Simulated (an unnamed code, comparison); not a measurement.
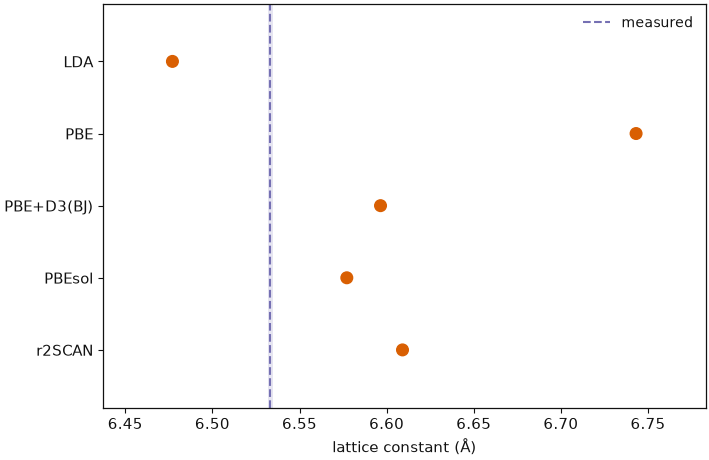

The picture above shows the lattice constant c (P6_3/mmc, standard setting) by several levels of theory beside the measured value for In₂Bi (hexagonal), space group P6_3/mmc (No. 194).

Method: density functional and related methods for the ideal system with static nuclei, beside a published experiment (unnamed code).

measurement temperature 150 K.

The measurement: single-crystal X-ray diffraction, Mo K-alpha; spherical stoichiometric single crystal, 0.3 mm diameter.

Settings: LDA: 420 eV, k mesh 9×9×6, own relaxed cell; PBE: 420 eV, k mesh 9×9×6, own relaxed cell; PBE+D3(BJ): 420 eV, k mesh 9×9×6, own relaxed cell; PBEsol: 420 eV, k mesh 9×9×6, own relaxed cell; r2SCAN: 500 eV, k mesh 9×9×6, own relaxed cell.

> What is the measured value?

The measured value is 6.5333 ± 0.0012 Å.

> Which level comes nearest, and how far is each from the measurement?

Nearest: PBEsol. From nearest to farthest: PBEsol 6.577 (+0.7 %); LDA 6.477 (−0.9 %); PBE+D3(BJ) 6.596 (+1.0 %); r2SCAN 6.609 (+1.2 %); PBE 6.743 (+3.2 %) (values in Å).

> Do the levels err to one side?

The measurement lies within the span of the levels: LDA falls short and PBE overshoots, the usual pattern of over- and underbinding.

Note: about the measurement: measured at 150 K; strong X-ray absorption in a crystal too large for full data collection; about the measurement and the calculation: same hexagonal axis of the same phase; measured at 150 K, computed with static nuclei.

Notes kept with the whole set of runs made for this paper; some concern runs or levels that aren't shown here:
- Cells, moduli and phonons were computed without spin-orbit coupling.

Wall times with 6 atoms in the input, where recorded: PBE single point, 5.1 s; PBEsol cell relaxation, 61 s; PBE+D3(BJ) cell relaxation, 62 s; LDA cell relaxation, 78 s; PBE cell relaxation, 84 s; r2SCAN cell relaxation, 2.4 min. They ran on 2 threads of Intel Xeon at 2.7 GHz. Launch command: `dft run input.yaml --threads 2 --pin off --max-ram 5120MiB --backend cpu --events-out ev --progress --plain --runs-dir out`. The times give a sense of scale, and aren't a controlled comparison. The hosts were shared with other jobs. The unnamed code was a development build.
